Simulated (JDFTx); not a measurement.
# A series of single points on HfN

System: HfN (2 atoms in the cell).
Method: Kohn-Sham DFT of a periodic cell, PBE, PseudoDojo-SR-PBE-0.5-standard, no spin polarisation (JDFTx 1.7.0 (patched build)).

The 7 runs differ only in the geometry, by an even scaling of the cell at fixed fractional positions. The structure derives from an entry of the Crystallography Open Database.

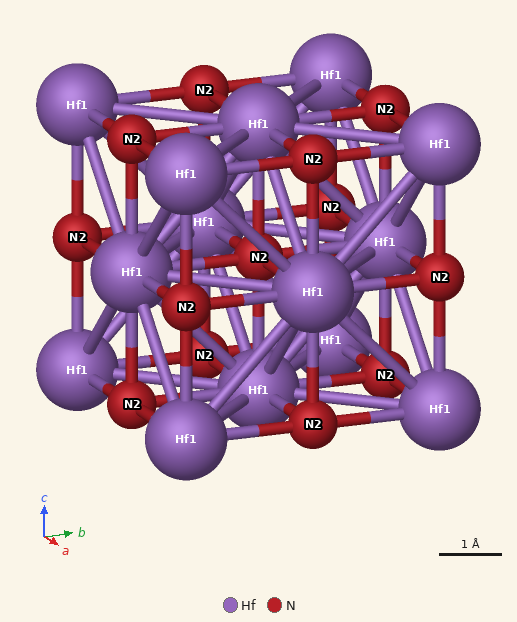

Figure 1. The structure of run 4 (ball-and-stick view of the cell 4 times as large as that of the calculation, set on its symmetry axes, seen slightly off an axis; atoms are numbered from 1 in the order of the input).

### Input of run 4
```
lattice \
    0.0000000000     4.2632221372     4.2632221372 \
    4.2632221372     0.0000000000     4.2632221372 \
    4.2632221372     4.2632221372     0.0000000000
coords-type Lattice
ion Hf     0.0000000000     0.0000000000     0.0000000000 1
ion N      0.5000000000     0.5000000000     0.5000000000 1

ion-species pseudo/Hf.upf
ion-species pseudo/N.upf
elec-cutoff 42
elec-ex-corr gga-PBE
kpoint-folding 10 10 10
elec-smearing Fermi 0.0018374661
elec-n-bands 14
electronic-SCF nIterations 100 energyDiffThreshold 1e-08
electronic-minimize nIterations 30 energyDiffThreshold 1e-7
forces-output-coords Cartesian

dump-name run.$VAR
dump End Ecomponents EigStats BandEigs Kpoints Forces Stress ElecDensity Dtot KEdensity
```

Command:
```bash
jdftx -c 1 -i HfN.in -o HfN.out
```

Run 5 differs from it as follows:
```diff
-    0.0000000000     4.2632221372     4.2632221372 \
-    4.2632221372     0.0000000000     4.2632221372 \
-    4.2632221372     4.2632221372     0.0000000000
+    0.0000000000     4.2914562192     4.2914562192 \
+    4.2914562192     0.0000000000     4.2914562192 \
+    4.2914562192     4.2914562192     0.0000000000
```

### Results, with one run withheld

| run | volume per atom (Å³) | free energy per atom, from the lowest run given (meV) | pressure (GPa) |
| --- | --- | --- | --- |
| 1 | 10.793 | 68.78 | 26.45 |
| 2 | 11.023 | 36.38 | 18.88 |
| 3 | 11.252 | 14.27 | 12.07 |
| 4 | 11.482 | 1.44 | 5.93 |
| 5 | 11.712 | ? | ? |
| 6 | 11.941 | 0.00 | −4.58 |
| 7 | 12.171 | 9.83 | −9.07 |

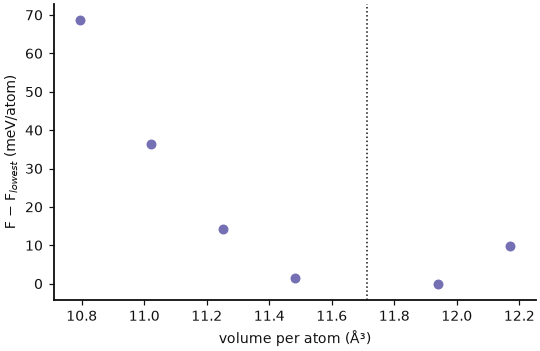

Figure 2. Free energy per atom of the runs given; the dotted line marks run 5.

What should run 5 give?

A cubic polynomial in V^(−2/3) (the Birch–Murnaghan form), fitted to the 6 runs given, misses them by at most 0.03 meV per atom. With x = V^(−2/3) − 0.19712 Å⁻², it reads F = 3.7525 + 4001.3 x + 5.88e+05 x² + 4.1992e+05 x³ (meV per atom). At run 5 it gives −3.05 meV per atom, and the run itself gives −3.04. The slope of the fit gives a pressure −dF/dV of 0.40 GPa there, and the run prints 0.41 GPa. The fit has its minimum at 11.730 Å³ per atom, where V d²F/dV² gives 266 GPa: the bulk modulus at this level, since symmetry fixes the shape and the positions.

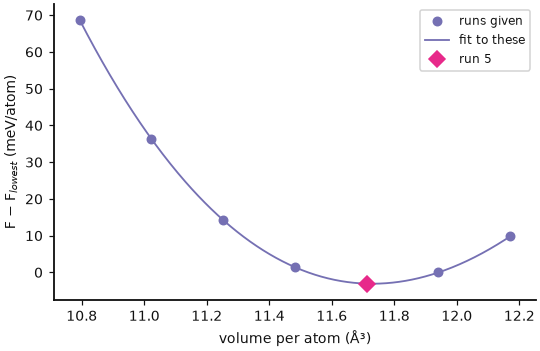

Figure 3. The fit and the withheld run.

### Some lines of the output (run 5)
```
[...]
unit cell volume = 158.068
     Etot =      -60.1862102471782592
        F =      -60.1864522188070197
	HOMO-LUMO gap: +0.002224
	Optical gap  : +0.048960 at state 6 ( [ +0.000000 +0.100000 +0.100000 ] spin 0 )
```

Notes: Spin–orbit coupling is left out, which matters for Hf. The cell holds an odd number of electrons but the run has no spin polarisation.

Timing: 7 timed runs behind this (PBE equation of state; inputs of 2 atoms) needed 20 to 21 s of wall time each (median 21 s), on one thread of AMD EPYC 9R45 (Zen 5). The hosts were shared with other jobs.
